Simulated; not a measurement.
A series of calculations on Li

### Relaxation

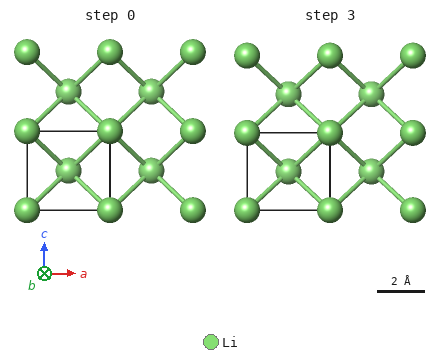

The structure of crystalline Li (set up in I4/mmm) before (left) and after (right) a relaxation, at one scale.

A ball-and-stick model of the cell of the calculation, repeated 2 × 1 × 2 with one cell outlined, seen along the b axis.

Case: biaxial strain in the a-b plane of +3.0 %; c and atoms relaxed.

Computed with DFT PBEsol, scalar-relativistic, plane waves, PAW. (plane-wave cutoff 420 eV; k-point mesh 16 × 16 × 16; occupations gaussian; smearing width 0.1 eV; no spin polarisation; cell relaxed at fixed a, b, gamma; force threshold 0.008 eV/Å; at most 40 steps)

**Describe what moved and what it gained.**

No atom moves by more than 0.005 Å relative to the cell. The drawn cell changes as follows: a = b unchanged at 3.534 Å, c 3.370 → 3.295 Å (−2.2 %); the volume changes by −2.2 %. Among the contacts that change: Li–Li 3.014 → 2.993 Å. The space group stays I4/mmm (No. 139). The energy falls by 1.0 meV per cell of the calculation in 2 accepted moves (3 points after the start). All forces vanish by symmetry, so only the cell relaxes. The pressure goes from −0.51 to −0.23 GPa. At 1 point the geometry stayed and the basis and grid were re-selected for the new cell (energy shift of less than 0.05 meV per cell of the calculation at most each time).

### Relaxation

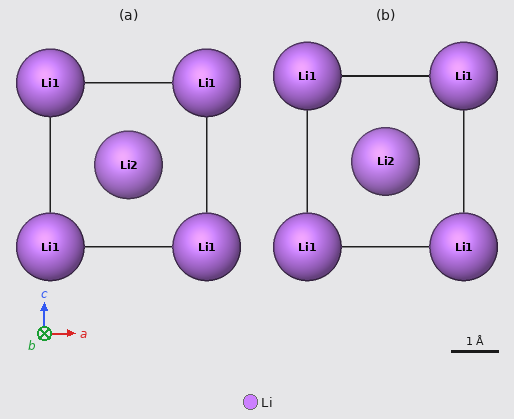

The structure of solid Li (set up in I4/mmm) before (left) and after (right) a relaxation, at one scale.

The picture is a spheres-only view of the cell of the calculation, seen along the b axis.

Case: biaxial strain in the a-b plane of -3.0 %; c and atoms relaxed.

These are results of an electronic-structure code, DFT PBEsol, scalar-relativistic, plane waves, PAW, not measurements. Set-up: plane-wave cutoff 420 eV; k-point mesh 16 × 16 × 16; occupations gaussian; smearing width 0.1 eV; no spin polarisation; cell relaxed at fixed a, b, gamma; force threshold 0.008 eV/Å; at most 40 steps.

Describe what moved and what it gained.

After 3 accepted moves (4 points after the start) the energy has fallen by 1.3 meV per atom. All forces vanish by symmetry, so only the cell relaxes. The pressure goes from 0.66 to 0.06 GPa. The SCF was repeated once at an unchanged geometry on a basis and grid sized afresh for the cell, which shifted the energy by less than 0.05 meV per atom at most. No atom moves by more than 0.005 Å relative to the cell. Cell: a = b unchanged at 3.329 Å, c 3.493 → 3.639 Å (+4.2 %). Volume +4.2 %. Some distances before and after: Li1–Li2 2.931 → 2.975 Å. The space group stays I4/mmm (No. 139). Cost: 15 s on 1 thread of Intel(R) Xeon(R) 6975P-C (Granite Rapids), with other jobs on the host, peak memory 0.49 GiB.

### Series

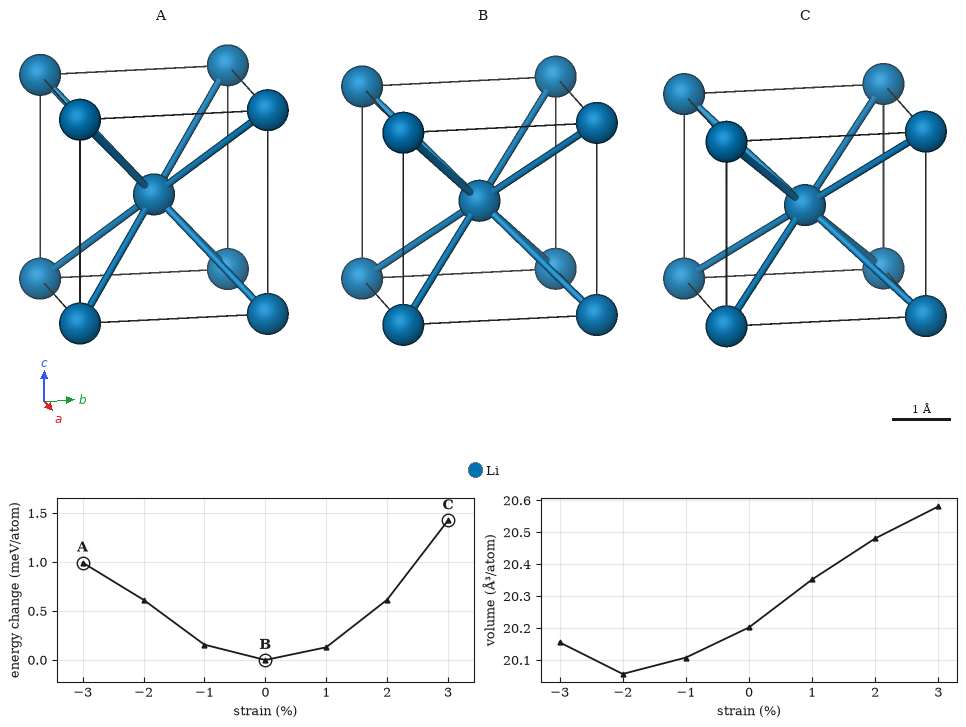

Members of a series of calculations on a crystal of Li (set up in Im-3m), marked on the first curve. The picture is a ball-and-stick view of the cell of the calculation, seen slightly off an axis.

Level of theory: DFT PBEsol, scalar-relativistic, plane waves, PAW. (plane-wave cutoff 420 eV; k-point mesh 16 × 16 × 16; occupations gaussian; smearing width 0.1 eV; no spin polarisation)

Q: Which kind of strain is it, and how does the structure respond?

A: Biaxial strain in the a–b plane, c and atoms relaxed. A (strain −3.0 %): energy change 1.0 meV/atom, volume 20.16 Å³ per atom. B (strain 0.0 %): energy change 0.0 meV/atom, volume 20.20 Å³ per atom. C (strain 3.0 %): energy change 1.4 meV/atom, volume 20.58 Å³ per atom. The rest compares A with C. The drawn cell changes as follows: a = b 3.329 → 3.534 Å (+6.2 %), c 3.639 → 3.295 Å (−9.4 %); the volume changes by +2.1 %. Among the bonded contacts that change: Li–Li 2.975 → 2.993 Å.
